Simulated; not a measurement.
# Zn16CuS16 (cell charge +1, with a compensating background) (cell with a defect): what the fields show

The calculation's input:

```
crystal:
  lattice:
    - [-5.4423087484, 5.4423087484, 5.4423087484]
    - [5.4423087484, -5.4423087484, 5.4423087484]
    - [5.4423087484, 5.4423087484, -5.4423087484]
  atoms:
    - { symbol: Zn, position: [0.5, 0.5, 0.0111851798] }
    - { symbol: Zn, position: [0.5, 0.7528258315, 0.7528258315] }
    - { symbol: Zn, position: [0.5, 0.0111851798, 0.5] }
    - { symbol: Zn, position: [0.75, 0.25, 0.0] }
    - { symbol: Zn, position: [0.5, 0.2471741685, 0.2471741685] }
    - { symbol: Zn, position: [0.7528258315, 0.5, 0.7528258315] }
    - { symbol: Zn, position: [0.7528258315, 0.7528258315, 0.5] }
    - { symbol: Zn, position: [-0.0111851798, -0.0111851798, -0.0111851798] }
    - { symbol: Zn, position: [0.75, 0.0, 0.25] }
    - { symbol: Zn, position: [0.0, 0.25, 0.75] }
    - { symbol: Zn, position: [0.0111851798, 0.5, 0.5] }
    - { symbol: Zn, position: [0.25, 0.75, 0.0] }
    - { symbol: Zn, position: [0.0, 0.75, 0.25] }
    - { symbol: Zn, position: [0.25, 0.0, 0.75] }
    - { symbol: Zn, position: [0.2471741685, 0.2471741685, 0.5] }
    - { symbol: Zn, position: [0.2471741685, 0.5, 0.2471741685] }
    - { symbol: S, position: [0.248417554, 0.5, 0.0001057016] }
    - { symbol: S, position: [0.2516881476, 0.751582446, 0.751582446] }
    - { symbol: S, position: [0.248417554, 0.0001057016, 0.5] }
    - { symbol: S, position: [0.5, 0.248417554, 0.0001057016] }
    - { symbol: S, position: [0.2404199119, 0.2404199119, 0.2404199119] }
    - { symbol: S, position: [0.5, 0.5, 0.7595800881] }
    - { symbol: S, position: [0.5, 0.7595800881, 0.5] }
    - { symbol: S, position: [0.7483118524, -0.0001057016, -0.0001057016] }
    - { symbol: S, position: [0.5, 0.0001057016, 0.248417554] }
    - { symbol: S, position: [0.751582446, 0.2516881476, 0.751582446] }
    - { symbol: S, position: [0.7595800881, 0.5, 0.5] }
    - { symbol: S, position: [-0.0001057016, 0.7483118524, -0.0001057016] }
    - { symbol: S, position: [0.751582446, 0.751582446, 0.2516881476] }
    - { symbol: S, position: [-0.0001057016, -0.0001057016, 0.7483118524] }
    - { symbol: S, position: [0.0001057016, 0.248417554, 0.5] }
    - { symbol: S, position: [0.0001057016, 0.5, 0.248417554] }
    - { symbol: Cu, position: [0.5, 0.5, 0.5], spin: 2.0 }
  host:
    lattice:
      - [0.0, 2.7211543742, 2.7211543742]
      - [2.7211543742, 0.0, 2.7211543742]
      - [2.7211543742, 2.7211543742, 0.0]
    atoms:
      - { symbol: Zn, position: [0.0, 0.0, 0.0] }
      - { symbol: S, position: [0.25, 0.25, 0.25] }
total_charge: 1
basis:
  ecutwfc: 420
  xc_grid: 2
kpoints:
  mp_grid: { grid: [2, 2, 2], shift: [0.5, 0.5, 0.5] }
hamiltonian:
  xc: pbe
scf:
  occupations: { method: gaussian, width: 0.01 }
output:
  forces: true
  stress: false
  eigenvalues: true
  populations: true
  charged_corrections:
    defect_position: [0.5, 0.5, 0.5]
    epsilon: [[9.3732, 0.0, 0.0], [0.0, 9.3732, 0.0], [0.0, 0.0, 9.3732]]
  write_density: true
  write_potential: true
  elf: true
  volumetric_format: npy
magnetization:
  spin_polarized: true
relax:
  adjacent_minimum: "off"
  f_tol: 0.025
  max_steps: 45
```

Launched as:

```sh
dft run input.yaml --threads 4 --pin off --max-ram 6144MiB --backend cpu --events-out ev --progress --plain --runs-dir out
```

The fields are those of the relaxed geometry.

The program warned that a starting moment wasn't kept; spin-polarised, but the moments vanished.

All numbers below come from DFT PBE, scalar-relativistic, plane waves, PAW.

In a PAW calculation such maps are meaningful between the atoms, not at the nuclei.

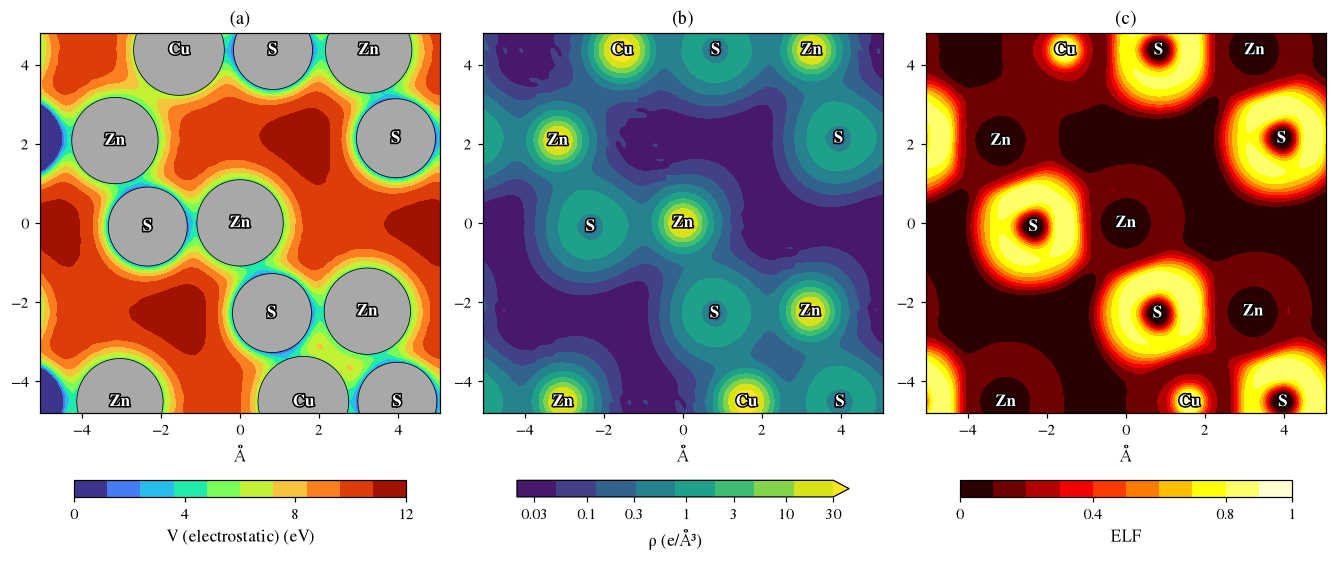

Figure 1. (a) electrostatic potential (local pseudopotential plus Hartree) felt by an electron; (b) valence pseudo-density; (c) ELF on the (001) plane of the calculation cell. Grey discs cover the atomic cores in the potential map.

What does the map show?

The section cuts through Zn, S and Cu sites.
Zn–S (2.33 Å): ρ is about 0.5 e/Å³ halfway; the ELF peaks at about 0.90 in the valence shell of S, 0.9 Å from its nucleus, and is about 0.55 at the midpoint.
Cu–S (2.38 Å): ρ at the midpoint is about 0.42 e/Å³; the ELF peaks at about 0.80 in the valence shell of S, 0.8 Å from its nucleus, and is about 0.35 at the midpoint.
Zn–S (2.42 Å): ρ is about 0.43 e/Å³ halfway, with its minimum of 0.37 e/Å³ about 1.1 Å from Zn; the ELF peaks at about 0.90 in the valence shell of S, 0.8 Å from its nucleus, and is about 0.50 at the midpoint.
The density dies away to nearly zero in the voids.
The features right at Cu lie inside the PAW spheres, where the map follows smoothed inner orbitals and isn't to be read closely.
Outside the cores the potential energy rises away from the atoms and is highest about 2.3 Å from the nearest atoms; its zero is arbitrary.

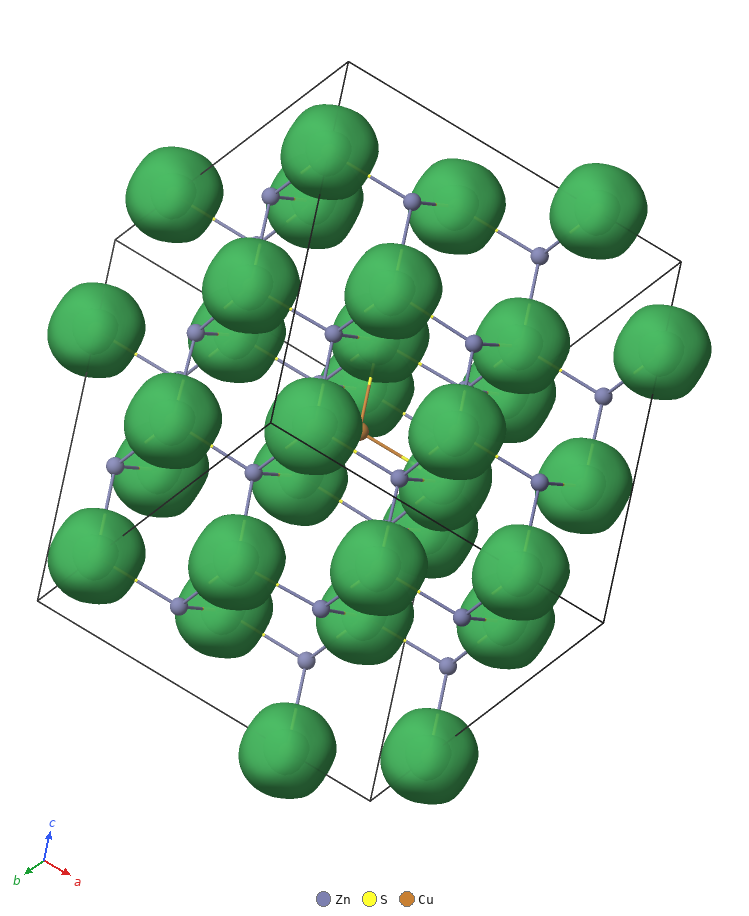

Figure 2. Isosurface of the electron localisation function at 0.7 (green), seen at an oblique angle. Only the valence region is drawn (cores and ρ < 0.01 e/Å³ removed). Sticks mark near contacts.

What do the ELF domains correspond to?

At this value the surface marks out 16 regions wrapped around S (the valence shell of each), counted in one cell of 33 atoms. Any copies at cell faces, edges or corners count once.

Metal or insulator at this level of theory?

It is gapped, with a Kohn–Sham gap of 3.0 eV at the computed k-points (the band edges may lie off the mesh, which would make the gap smaller).

A run of the PBE relaxation behind this (33 atoms in its input) took 93 s on 4 threads of Intel Xeon Platinum 8488C (Sapphire Rapids), with a peak memory of 2.5 GiB. The machine was shared, and the program was a development build.
